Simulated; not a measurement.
The structure in question:

```
Hf O
1.0
     5.09761    0.00000    0.00000
     0.00000    7.20911    0.00000
     0.00000    0.00000    7.20911
Hf O
8 16
Direct
  0.00000 0.50000 0.96671
  0.00000 0.50000 0.50000
  0.50000 0.75000 0.25000
  0.50000 0.25000 0.25000
  0.00000 0.00000 0.46671
  0.00000 0.00000 0.00000
  0.50000 0.25000 0.75000
  0.50000 0.75000 0.75000
  0.25000 0.50000 0.25000
  0.25000 0.50000 0.75000
  0.75000 0.75000 0.50000
  0.75000 0.25000 0.50000
  0.75000 0.50000 0.75000
  0.75000 0.50000 0.25000
  0.25000 0.25000 0.50000
  0.25000 0.75000 0.50000
  0.25000 0.00000 0.75000
  0.25000 0.00000 0.25000
  0.75000 0.25000 0.00000
  0.75000 0.75000 0.00000
  0.75000 0.00000 0.25000
  0.75000 0.00000 0.75000
  0.25000 0.75000 0.00000
  0.25000 0.25000 0.00000
```

**Summarise the structure in words.**

It has the composition HfO2. The lattice is base-centred orthorhombic and the space group Amm2 (No. 38). It has 24 atoms to the cell (8 Hf, 16 O). The neighbours of Hf are eight O in a distorted cubic arrangement at 2.02 to 2.41 Å. O is coordinated by four Hf in a distorted tetrahedral arrangement at 2.02 to 2.41 Å. Some metal-metal contacts may not be counted. The bonds build a three-dimensional framework.

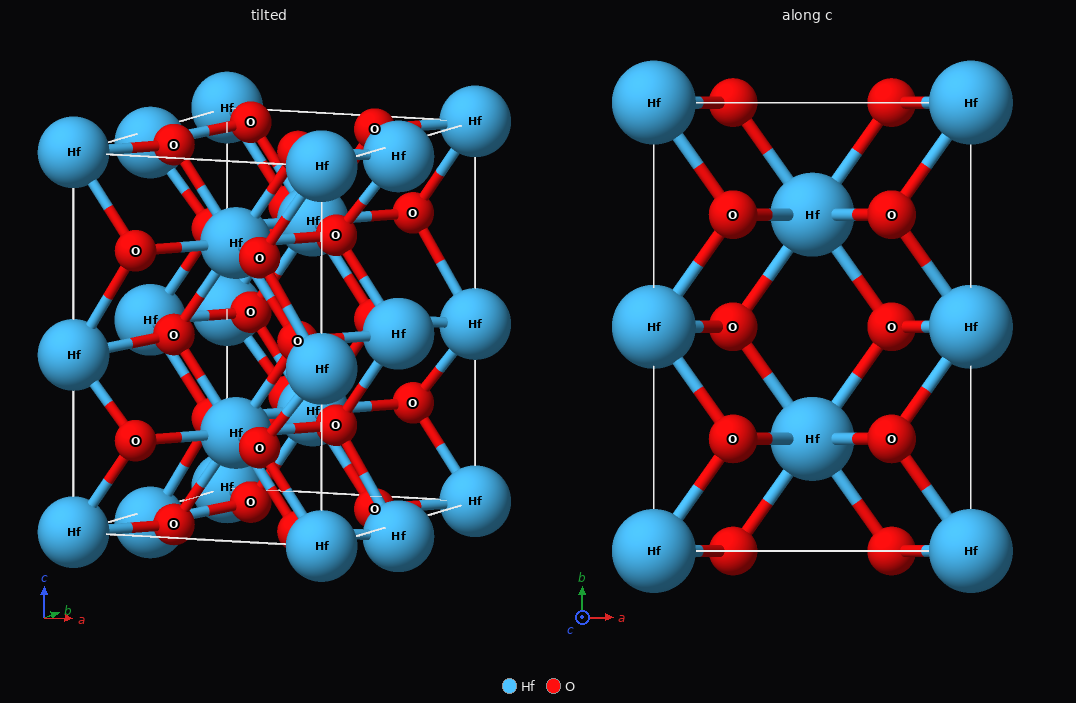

An orthographic ball-and-stick view of the structure, slightly off an axis and along the c axis. Lines trace the edges of the conventional unit cell.

The cell started as a structure as deposited in the Crystallography Open Database. The cell was then strained or its atoms displaced on purpose. The program was used for an electronic-structure calculation on it.

At this level of theory the cell isn't at rest (force components up to 2.9 eV/Å), so its distances can differ from those at equilibrium, the more so the softer the solid.

The PBE single point behind this (12 atoms in its input) took 52 s of wall time on one thread of Intel Xeon Platinum 8259CL (Skylake/Cascade Lake), with a peak memory of 0.74 GiB. Command: `dft run input.yaml --threads 1 --pin off --max-ram 2560MiB --backend cpu --events-out ev --progress --plain --runs-dir out`. The host was shared, and the program was a development build.
